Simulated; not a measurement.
# TlF: what the electrons do

Space group Aem2; the calculation finds a residual pressure of about −2 GPa at this fixed cell. The cell comes from a database of computed structures, not from a measurement.

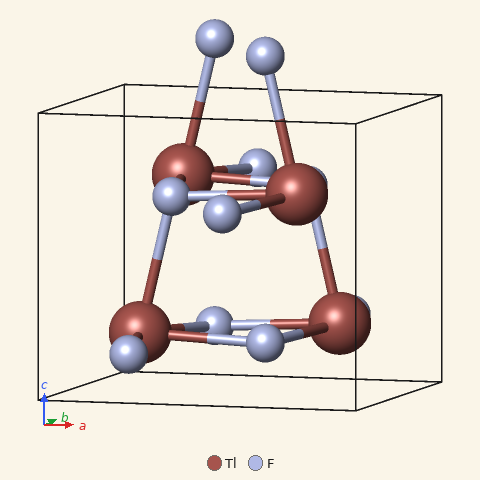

The conventional cell.

```
CELL_PARAMETERS angstrom
6.31616 0.00000 0.00000
0.00000 5.41621 0.00000
0.00000 0.00000 5.47494
ATOMIC_POSITIONS crystal
Tl 0.25352 0.25000 0.22018
Tl 0.25352 0.75000 0.72018
Tl 0.74648 0.75000 0.22018
Tl 0.74648 0.25000 0.72018
F 0.64744 0.25000 0.19782
F 0.64744 0.75000 0.69782
F 0.35256 0.75000 0.19782
F 0.35256 0.25000 0.69782
```

All numbers below come from DFT r2SCAN, scalar-relativistic, plane waves, PAW.

Core electrons are frozen (PAW), so the maps are meaningful between the atoms, not at the nuclei.

Part 1: Bonding charge

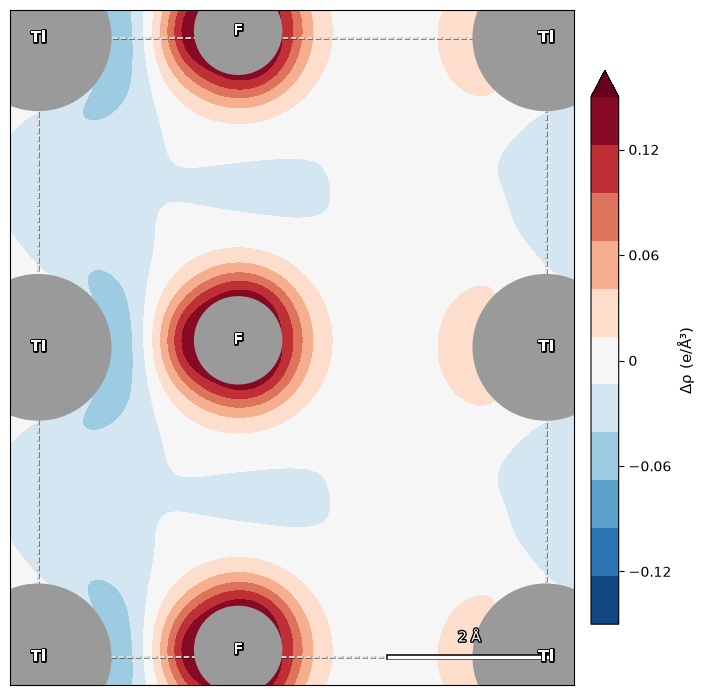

*Bonding charge density, ρ(crystal) − Σ ρ(neutral atoms): a map on the (011) plane of the conventional cell, with grey discs over the atomic cores. Cores are masked to 0.9 Å (Tl) and 0.6 Å (F).*

Describe the bonding charge.

Answer. F–Tl (2.49 Å): Δρ is −0.03 e/Å³ at the midpoint, so little or no bond charge builds up halfway.
Over the whole cell, outside the masked cores, the largest gain lies at the edge of the masked core of F, and the largest loss, 0.06 e/Å³, lies 1.0 Å from a thallium nucleus and 1.5 Å from a fluorine one.
In all about 0.24 e an atom is rearranged against the free atoms.
Bader charges: Tl +0.81 and F −0.81 e.

Part 2: Moving an atom

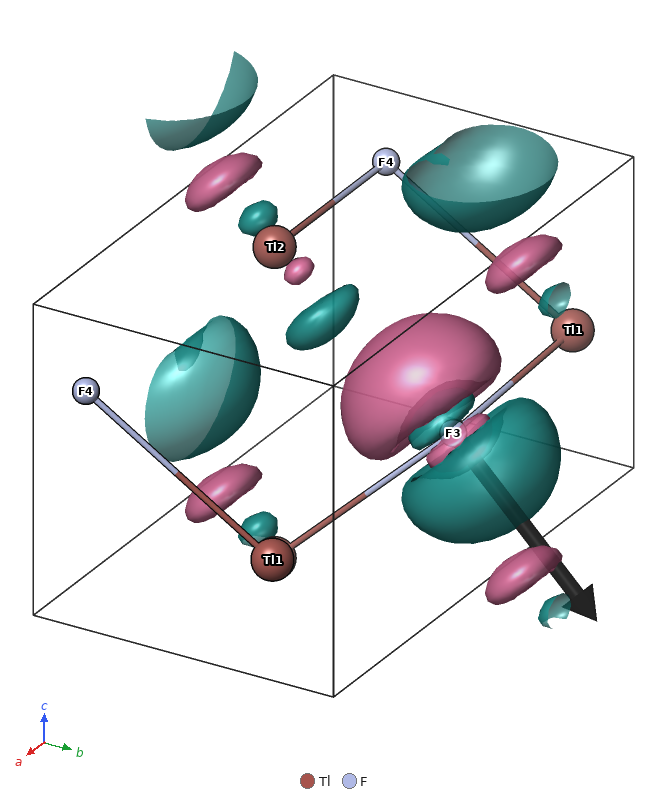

F3 was moved by 0.10 Å along [0 1 −1] in the axes of the cell drawn (arrow, not to scale). Change of the density less the rigid motion of the neutral atom's own density: teal surfaces at +0.006 and pink ones at −0.006 e/Å³, in the cell of the calculation (origin moved) seen along [111].

How do the electrons respond beyond following the atom?

Answer. About 0.06 e is rearranged in the cell. Outside the cores the largest gain, 0.03 e/Å³, lies 0.8 Å from a fluorine nucleus, and the largest loss lies there too, on other sides.

How much does the computed force on the atom change?

Answer. The force on it changes by 0.04 eV/Å along the move, against it: a stiffness of about 0.35 eV/Å² for this sublattice shift.

Part 3: Change of volume

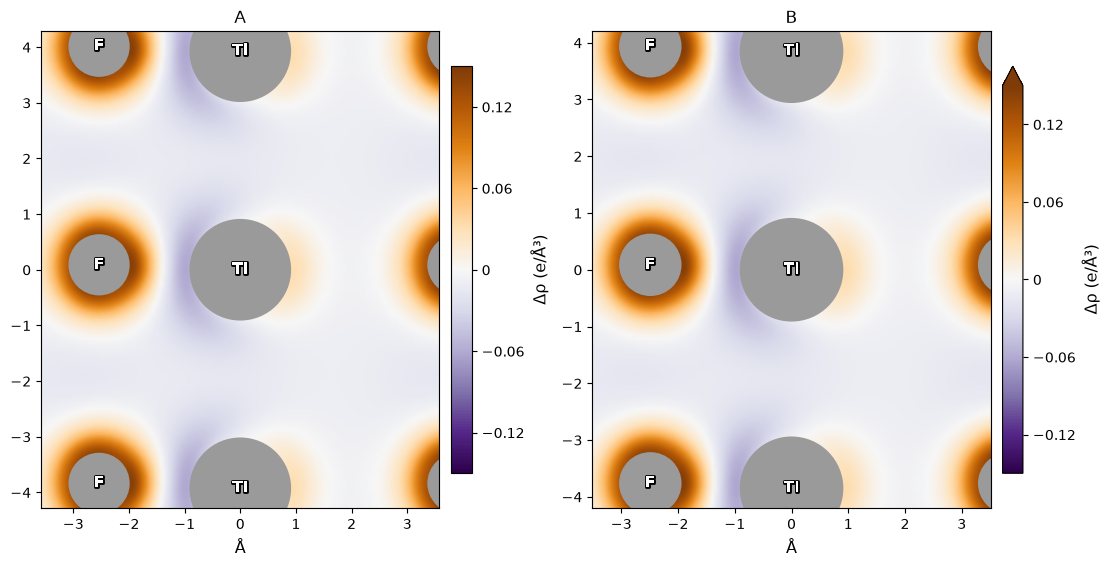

TlF: deformation density on the (011) plane of the conventional cell at two volumes, with the same fractional coordinates and one colour scale. Grey discs cover the cores. Panel A has 106 % of the volume of panel B.

How do bonds, bonding charge and pressure respond to this change of volume?

Answer. From B to A, F–Tl goes from 2.49 to 2.54 Å, and Δρ at its midpoint stays at −0.03 e/Å³. The pressure is −2.1 GPa in B and −3.5 GPa in A. Bader charges stay at Tl +0.81 and F −0.81 e. The rearranged charge is 0.24 e an atom in B and 0.25 e in A. The scaled cell isn't relaxed: forces reach 0.5 eV/Å.

Part 4: Putting it together

Charge passes from Tl (Pauling electronegativity 1.62) to F (3.98), the direction that the scale predicts; the Bader charges fall short of whole formal charges, as they usually do. The two pressures give a mean stiffness −ΔP/Δln V of about 25 GPa over this range, with the atoms held at their fractional positions.

Run times: 35 s (base cell), 52 s (moved atom) and 36 s (scaled cell), on 1 thread of Intel(R) Xeon(R) 6975P-C (Granite Rapids), on a shared host.
